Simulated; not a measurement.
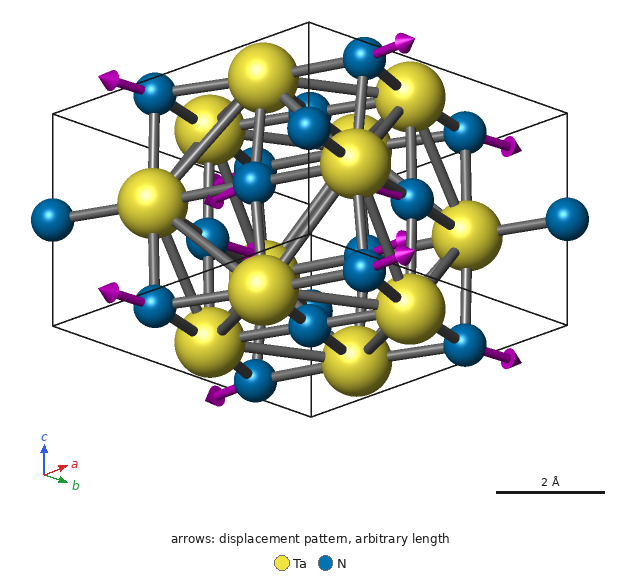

One vibrational mode of a crystal of Ta4N5 at the zone centre. The purple arrows give the relative displacements of the atoms. Style: ball-and-stick. Shown: the conventional cell (2 times the calculation's cell), from a free direction. Lengths and directions refer to the drawn axes.

All numbers below come from an electronic-structure code, DFT LDA, scalar-relativistic, plane waves, PAW.

Input file:
```yaml
crystal:
  lattice:
    - [-3.391879313, 3.391879313, 2.1152421016]
    - [3.391879313, -3.391879313, 2.1152421016]
    - [3.391879313, 3.391879313, -2.1152421016]
  atoms:
    - { symbol: Ta, position: [0.7846847702, 0.6049050536, 0.3895898238] }
    - { symbol: Ta, position: [0.3950949464, 0.7846847702, 0.1797797166] }
    - { symbol: Ta, position: [0.6049050536, 0.2153152298, 0.8202202834] }
    - { symbol: Ta, position: [0.2153152298, 0.3950949464, 0.6104101762] }
    - { symbol: "N", position: [0.5, 0.5, 0.0] }
    - { symbol: "N", position: [0.9079668579, 0.3063401452, 0.2143070032] }
    - { symbol: "N", position: [0.6936598548, 0.9079668579, 0.6016267127] }
    - { symbol: "N", position: [0.3063401452, 0.0920331421, 0.3983732873] }
    - { symbol: "N", position: [0.0920331421, 0.6936598548, 0.7856929968] }
basis:
  ecutwfc: 420
kpoints:
  mp_grid: { grid: [10, 10, 10] }
hamiltonian:
  xc: lda
scf:
  occupations: { method: fermi_dirac, width: 0.15 }
output:
  eigenvalues: true
phonons:
  method: dfpt
  eigenvectors: true
```

Launched with:
```bash
dft run input.yaml --threads 4 --pin off --max-ram 12288MiB --backend cpu --events-out ev --progress --plain --runs-dir out
```

The frequencies depend somewhat on the k-mesh and the smearing.

Q: Give the symmetry, activity and frequency of this mode.

A: This is the A_g mode at 654 cm⁻¹, optical level 16 of 17, counted from below (close levels taken together), Raman-active by symmetry. The N (2b) atoms stay at rest; the Ta atoms hardly move; atoms of one kind move against one another, with no net shift of their sublattice; it stretches the N–Ta bonds (2.17 Å).

Time and hardware: the LDA phonon run behind this took 11 min of wall time on 4 threads of Intel Xeon at 2.5 GHz (Skylake/Cascade Lake), with a peak memory of 4 GiB. The host was shared, so the time is rough. The program was a development build.
